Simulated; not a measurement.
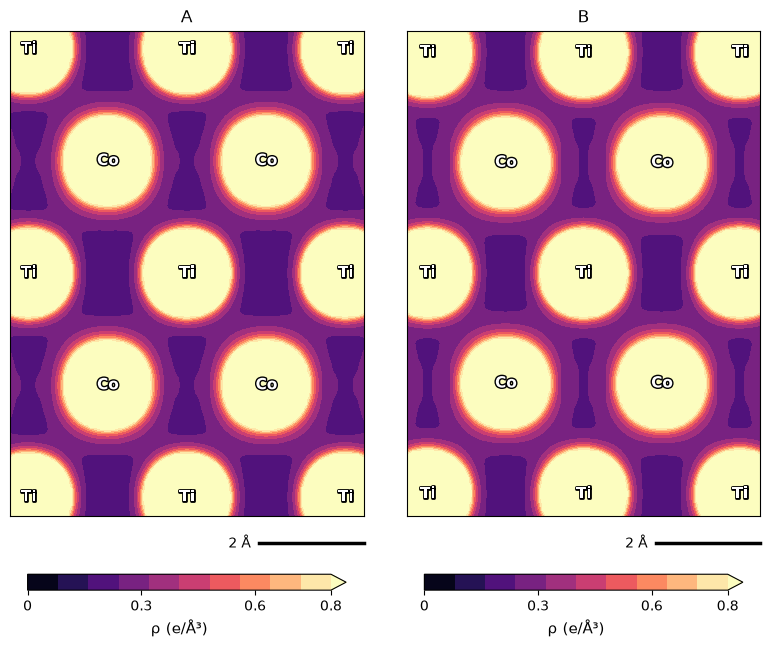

TiCo. The valence electron density of two cells that differ in size, on the (11̄0) plane of each (indices in the axes of the calculation cell), at one length scale and on one colour scale; one has 13.3 and the other 14.0 Å³ an atom.

Space group Pm-3m; a cell that goes back to a database of computed crystals (as listed there, or changed since), not necessarily the ambient phase; spin-polarised.

Theory: DFT PBEsol, scalar-relativistic, plane waves, PAW.

Core electrons are frozen (PAW), and the valence fields are smoothed inside the atomic spheres.

### Which is the denser cell? Describe the effect of the change.

Panel B is the smaller cell, by 5 % in volume. From the larger cell to the smaller, the shortest Ti–Co contact goes from 2.63 to 2.59 Å, and the density at its midpoint from 0.27 to 0.29 e/Å³; the pressure goes from −14 to −8 GPa; the largest moment (Co) goes from 1.0 to 0.9 μB.

Timing: of two timed runs behind this (PBEsol single point; inputs of 2 atoms), the shorter took 27 s of wall time and the longer 30 s, on one thread of Intel Xeon at 2.5 GHz (Skylake/Cascade Lake). The hosts were shared with other jobs. The program was a development build.
